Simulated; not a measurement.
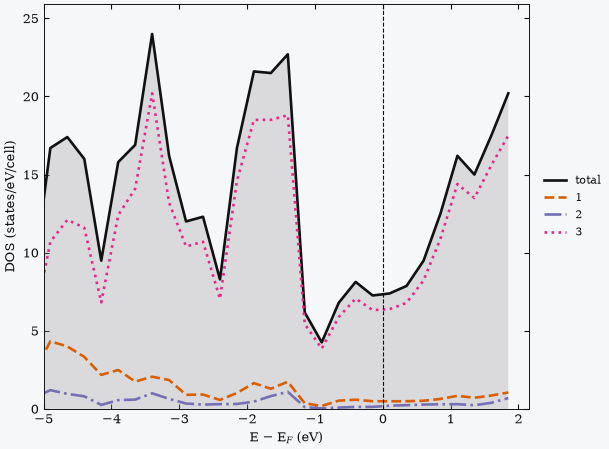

Density of states. Energies are counted from the Fermi level. The partial curves are projected on Löwdin-orthogonalised atomic shells.

Structure: SiMo₃, space group Pm-3n, 16 atoms in the cell, a database entry, rescaled; a = 6.92 Å, b = 6.92 Å, c = 4.90 Å, α = 90.00°, β = 90.00°, γ = 90.00°.

Computed with an electronic-structure code: DFT with PBE, PAW plane waves, no spin polarisation, 5×5×7 k mesh, 420 eV cutoff, Fermi-Dirac smearing of 0.1 eV.

Q: Assign each number in the legend. The candidates: Mo 4d, Mo 5s, Si 3p.

A: 1 is Si 3p; 2 is Mo 5s; 3 is Mo 4d.

Q: What is the density of states at the Fermi level?

A: It is a metal. The density of states at the Fermi level is about 7.3 per eV and cell (mean within 0.25 eV), or 0.46 per atom.

The run behind this (16 atoms in its input) took 4.7 min of wall time on one thread (processor not recorded). The program was a development build.
